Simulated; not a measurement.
# From Ir to Rh

System: Ir (P6₃/mmc, 4 atoms in the cell).
Method of run A: DFT r2SCAN, scalar-relativistic, plane waves, PAW, no spin polarisation.
System of run B: Rh (P6₃/mmc, 4 atoms in the cell).

On run A: The structure was made by swapping elements on the sites of another compound; it need not be a known phase. On run B: The structure derives from a Materials Project entry. Text and figures count atoms from 1; the logs count them from 0 in places.

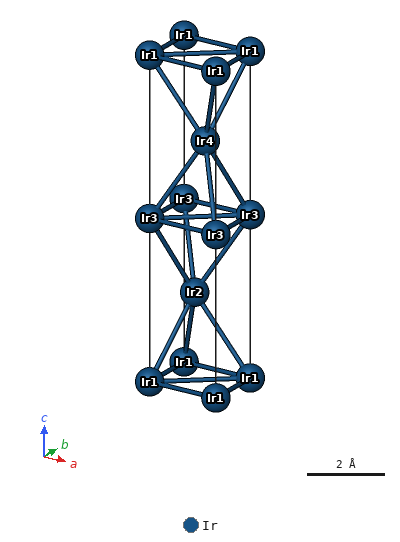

**Figure 1.** The structure as given in the input (ball-and-stick view of the cell of the calculation, seen slightly off an axis; atoms are numbered from 1 in the order of the input). Near neighbours in the crystal (not all of them lie inside the picture): Ir has 12 Ir at 2.68 Å.

## The input, run A
```yaml
crystal:
  lattice:
    - [2.6759596216, 0.0, 0.0]
    - [-1.3379798108, 2.3174490118, 0.0]
    - [0.0, 0.0, 8.7353275034]
  atoms:
    - { symbol: Ir, position: [0.0, 0.0, 0.0] }
    - { symbol: Ir, position: [0.3333333333, 0.6666666667, 0.25] }
    - { symbol: Ir, position: [0.0, 0.0, 0.5] }
    - { symbol: Ir, position: [0.6666666667, 0.3333333333, 0.75] }
basis:
  ecutwfc: 500
kpoints:
  mp_grid: { grid: [6, 6, 2] }
hamiltonian:
  xc: r2scan
scf:
  occupations: { method: gaussian, width: 0.1 }
output:
  forces: true
  stress: true
  eigenvalues: true
```

Command:
```bash
dft run input.yaml --threads 1 --pin off --max-ram 2560MiB --backend cpu --events-out ev --progress --plain --runs-dir out
```

Hardware: 1 thread of Intel Xeon @ 2.50GHz (Skylake/Cascade Lake), 189 GiB of memory available, shared host.

## Output, shortened to warnings, some set-up lines, iterations and results (run A)
```
Basis set: ecut = 500 eV, 1387 PW (Γ), exchange–correlation on 80×80×256 points (64 copies of the dense FFT grid, shifted against one another)
Symmetry: 24 space group operations
k-points: 14 of 72
Initial density: superposition of atomic densities (neutral atoms: chi_scale 0, normalization atom), corrected by the library's trained network
[...]
SCF iter   1: F=—  HF=-47794.235226 eV  |F-HF|=—  |Δ(HF+E_count)|=         —  Δρ=1.53e-2  dr2=5.62e-2  dr2_τ=1.69e-1  ethr=1.77e-3  ⟨swp⟩=6.0  Hψ=2022  notcnv=0  defer=2
SCF iter   2: F=—  HF=-47794.353904 eV  |F-HF|=—  |Δ(HF+E_count)|=   1.19e-1  Δρ=8.69e-3  dr2=1.84e-2  dr2_τ=2.10e-3  ethr=8.27e-5  ⟨swp⟩=2.0  Hψ=922  notcnv=0  defer=11
SCF iter   3: F=—  HF=-47794.357026 eV  |F-HF|=—  |Δ(HF+E_count)|=   3.12e-3  Δρ=3.36e-3  dr2=1.26e-2  dr2_τ=2.71e-3  ethr=2.70e-5  ⟨swp⟩=2.0  Hψ=812  notcnv=0  defer=11
SCF iter   4: F=—  HF=-47794.356206 eV  |F-HF|=—  |Δ(HF+E_count)|=   8.20e-4  Δρ=8.54e-4  dr2=2.28e-4  dr2_τ=4.27e-5  ethr=1.85e-5  ⟨swp⟩=1.1  Hψ=559  notcnv=0  defer=11
SCF iter   5: F=—  HF=-47794.356260 eV  |F-HF|=—  |Δ(HF+E_count)|=   5.35e-5  Δρ=3.06e-4  dr2=3.59e-5  dr2_τ=8.12e-6  ethr=3.36e-7  ⟨swp⟩=2.0  Hψ=830  notcnv=0  defer=11
SCF iter   6: F=—  HF=-47794.356278 eV  |F-HF|=—  |Δ(HF+E_count)|=   1.78e-5  Δρ=8.21e-5  dr2=3.00e-6  dr2_τ=1.63e-7  ethr=5.28e-8  ⟨swp⟩=2.1  Hψ=800  notcnv=0  defer=11
SCF iter   7: F=-47794.356279 eV  HF=-47794.356279 eV  |F-HF|=1.55e-7  |Δ(HF+E_count)|=   1.08e-6  Δρ=1.74e-5  dr2=9.49e-8  dr2_τ=9.46e-9  ethr=1.47e-10  ⟨swp⟩=6.1  Hψ=2608  …
SCF 1 converged in 7 iterations: F = -47794.356279 eV  dr2 = 9.49e-8
SCF converged after 7 iterations
Free energy (F): -47794.356279 eV
Harris-Foulkes:  -47794.356279 eV  (|F-HF|=1.55e-7)
Internal energy: -47794.315552 eV  (E = F + TS)
E sigma→0 (E₀):  -47794.335915 eV
Entropy (-TS):   -0.040727 eV (-10.182 meV/atom)
Fermi energy:    26.961561 eV
--- Per-component energies (eV) ---
  E_band       = -317.880290
  E_kinetic    = 2504.025870
  E_local      = -4064.790184  (includes V_loc(G=0)·N_el)
  E_nonlocal   = 296.605621
  E_hartree    = 1581.413135
  E_xc         = -1025.429524
  E_vxc        = -1339.506609  (∫ρ·V_xc dr)
  E_paw        = -36999.910236  (= ΣΔE_a)
  E_vpaw       = -960.105933  (= ΣTr[D̂ρ^β])
  E_aug_tail   = -0.000081  (compensation charges beyond the density's cutoff)
  E_vtau       = 83.067905  (kinetic-family band-sum trace: ∫τ·v_τ [+ j·A + Jᵃ·Aᵃ] dr)
  E_ewald      = -10084.962579
  E_core_change = -1.267574  (= ΣΔE_core)
  E_smearing   = -0.040727  (= −TS)
  E_closure    = 0.000000  (closes the sum)
  Σ components = -47794.356279   (vs F -47794.356279, Δ=0.00e0)
--- Forces (eV/Å), atoms counted from 1 ---
  atom   1  Ir    -0.00000000     0.00000000    -0.00000000
  atom   2  Ir     0.00000000    -0.00000000     0.00000000
  atom   3  Ir     0.00000000     0.00000000     0.00000000
  atom   4  Ir     0.00000000     0.00000000     0.00000000
  max |Σ_I F_I| component: 9.25e-18 eV/Å
--- Stress (GPa, compression-positive) ---
       25.555361      -0.000000       0.000000
       -0.000000      25.555361       0.000000
        0.000000       0.000000      15.060337
  P = ⅓ Tr σ = 22.0570 GPa (220.570 kbar)
```

For run B the input was changed thus:
```diff
-    - [2.6759596216, 0.0, 0.0]
-    - [-1.3379798108, 2.3174490118, 0.0]
-    - [0.0, 0.0, 8.7353275034]
+    - [2.6917446234, 0.0, 0.0]
+    - [-1.3458723117, 2.3311192244, 0.0]
+    - [0.0, 0.0, 8.79807013]
-    - { symbol: Ir, position: [0.0, 0.0, 0.0] }
-    - { symbol: Ir, position: [0.3333333333, 0.6666666667, 0.25] }
-    - { symbol: Ir, position: [0.0, 0.0, 0.5] }
-    - { symbol: Ir, position: [0.6666666667, 0.3333333333, 0.75] }
+    - { symbol: Rh, position: [0.0, 0.0, 0.0] }
+    - { symbol: Rh, position: [0.33333333, 0.66666667, 0.25] }
+    - { symbol: Rh, position: [0.0, 0.0, 0.5] }
+    - { symbol: Rh, position: [0.66666667, 0.33333333, 0.75] }
```

How does run B compare with run A?

The total energies belong to different systems, so their difference says nothing on which is more stable or more accurate. The pressure goes from 22.06 to −0.68 GPa. The volume per atom goes from 13.54 to 13.80 Å³. The SCF takes 8 iterations against 7. The plane waves at Γ go from 1387 to 1389.

## Output, shortened to warnings, some set-up lines, iterations and results (run B)
```
Basis set: ecut = 500 eV, 1389 PW (Γ), exchange–correlation on 80×80×288 points (64 copies of the dense FFT grid, shifted against one another)
Symmetry: 24 space group operations
k-points: 14 of 72
Initial density: superposition of atomic densities (neutral atoms: chi_scale 0, normalization atom), corrected by the library's trained network
[...]
SCF iter   1: F=—  HF=-25660.843867 eV  |F-HF|=—  |Δ(HF+E_count)|=         —  Δρ=1.49e-2  dr2=3.73e-2  dr2_τ=3.29e-2  ethr=1.77e-3  ⟨swp⟩=5.9  Hψ=2015  notcnv=0  defer=2
SCF iter   2: F=—  HF=-25660.882411 eV  |F-HF|=—  |Δ(HF+E_count)|=   3.85e-2  Δρ=8.38e-3  dr2=1.38e-2  dr2_τ=1.30e-3  ethr=5.49e-5  ⟨swp⟩=2.0  Hψ=962  notcnv=0  defer=3
SCF iter   3: F=—  HF=-25660.884240 eV  |F-HF|=—  |Δ(HF+E_count)|=   1.83e-3  Δρ=4.70e-3  dr2=1.94e-2  dr2_τ=1.49e-3  ethr=2.03e-5  ⟨swp⟩=2.6  Hψ=805  notcnv=0  defer=3
SCF iter   4: F=—  HF=-25660.883546 eV  |F-HF|=—  |Δ(HF+E_count)|=   6.94e-4  Δρ=1.38e-3  dr2=7.04e-4  dr2_τ=8.68e-5  ethr=2.03e-5  ⟨swp⟩=1.1  Hψ=563  notcnv=0  defer=3
SCF iter   5: F=—  HF=-25660.883657 eV  |F-HF|=—  |Δ(HF+E_count)|=   1.12e-4  Δρ=3.54e-4  dr2=6.96e-5  dr2_τ=3.92e-6  ethr=1.03e-6  ⟨swp⟩=1.2  Hψ=582  notcnv=0  defer=3
SCF iter   6: F=—  HF=-25660.883683 eV  |F-HF|=—  |Δ(HF+E_count)|=   2.58e-5  Δρ=1.52e-4  dr2=9.98e-6  dr2_τ=3.33e-7  ethr=1.02e-7  ⟨swp⟩=2.4  Hψ=799  notcnv=0  defer=3
SCF iter   7: F=—  HF=-25660.883696 eV  |F-HF|=—  |Δ(HF+E_count)|=   1.27e-5  Δρ=4.75e-5  dr2=4.90e-7  dr2_τ=4.98e-8  ethr=1.47e-8  ⟨swp⟩=2.0  Hψ=816  notcnv=0  defer=3
SCF iter   8: F=-25660.883697 eV  HF=-25660.883697 eV  |F-HF|=1.47e-7  |Δ(HF+E_count)|=   7.50e-7  Δρ=1.63e-5  dr2=7.64e-8  dr2_τ=4.90e-9  ethr=1.47e-10  ⟨swp⟩=7.2  Hψ=2250  …
SCF 1 converged in 8 iterations: F = -25660.883697 eV  dr2 = 7.64e-8
SCF converged after 8 iterations
Free energy (F): -25660.883697 eV
Harris-Foulkes:  -25660.883697 eV  (|F-HF|=1.47e-7)
Internal energy: -25660.848866 eV  (E = F + TS)
E sigma→0 (E₀):  -25660.866282 eV
Entropy (-TS):   -0.034830 eV (-8.708 meV/atom)
Fermi energy:    22.051225 eV
--- Per-component energies (eV) ---
  E_band       = -416.129214
  E_kinetic    = 2292.041657
  E_local      = -6275.437152  (includes V_loc(G=0)·N_el)
  E_nonlocal   = 1421.466426
  E_hartree    = 2207.855279
  E_xc         = -866.986157
  E_vxc        = -1256.176035  (∫ρ·V_xc dr)
  E_paw        = -14416.748953  (= ΣΔE_a)
  E_vpaw       = -1098.735775  (= ΣTr[D̂ρ^β])
  E_aug_tail   = 0.002694  (compensation charges beyond the density's cutoff)
  E_vtau       = 85.004058  (kinetic-family band-sum trace: ∫τ·v_τ [+ j·A + Jᵃ·Aᵃ] dr)
  E_ewald      = -10021.562823
  E_core_change = -1.479838  (= ΣΔE_core)
  E_smearing   = -0.034830  (= −TS)
  E_closure    = 0.000000  (closes the sum)
  Σ components = -25660.883697   (vs F -25660.883697, Δ=0.00e0)
--- Forces (eV/Å), atoms counted from 1 ---
  atom   1  Rh     0.00000000    -0.00000000    -0.00000000
  atom   2  Rh    -0.00000000     0.00000000    -0.00000000
  atom   3  Rh    -0.00000000    -0.00000000     0.00000000
  atom   4  Rh    -0.00000000    -0.00000000     0.00000000
  max |Σ_I F_I| component: 4.63e-18 eV/Å
--- Stress (GPa, compression-positive) ---
        1.142399      -0.000000      -0.000000
       -0.000000       1.142399      -0.000000
       -0.000000      -0.000000      -4.334172
  P = ⅓ Tr σ = -0.6831 GPa (-6.831 kbar)
```

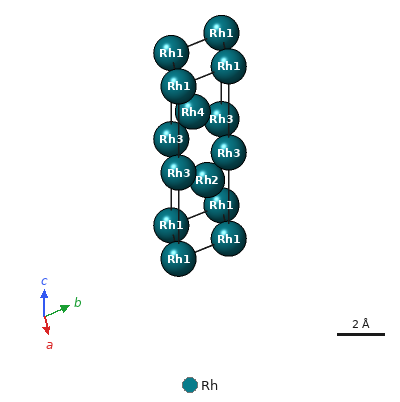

**Figure 2.** The input structure of run B (spheres-only view of the cell of the calculation, seen at an oblique angle; atoms are numbered from 1 in the order of the input).

## The two runs side by side

```csv
quantity,run A,run B
outcome,converged,converged
free energy per atom (eV),−11948.5891,−6415.2209
"energy per atom, smearing taken to zero (eV)",−11948.5840,−6415.2166
gap on the mesh (eV),0.00,0.00
pressure (GPa),22.06,−0.68
volume per atom (Å³),13.54,13.80
largest force (eV/Å),0.000,0.000
SCF iterations,7,8
irreducible k-points,14,14
plane waves at Γ,1387,1389
wall time (shared host),11 s,10 s
```

For run A: Spin–orbit coupling is left out, which matters for Ir. The cell is under a pressure of 22 GPa at this level, so it is not at its volume of zero pressure.
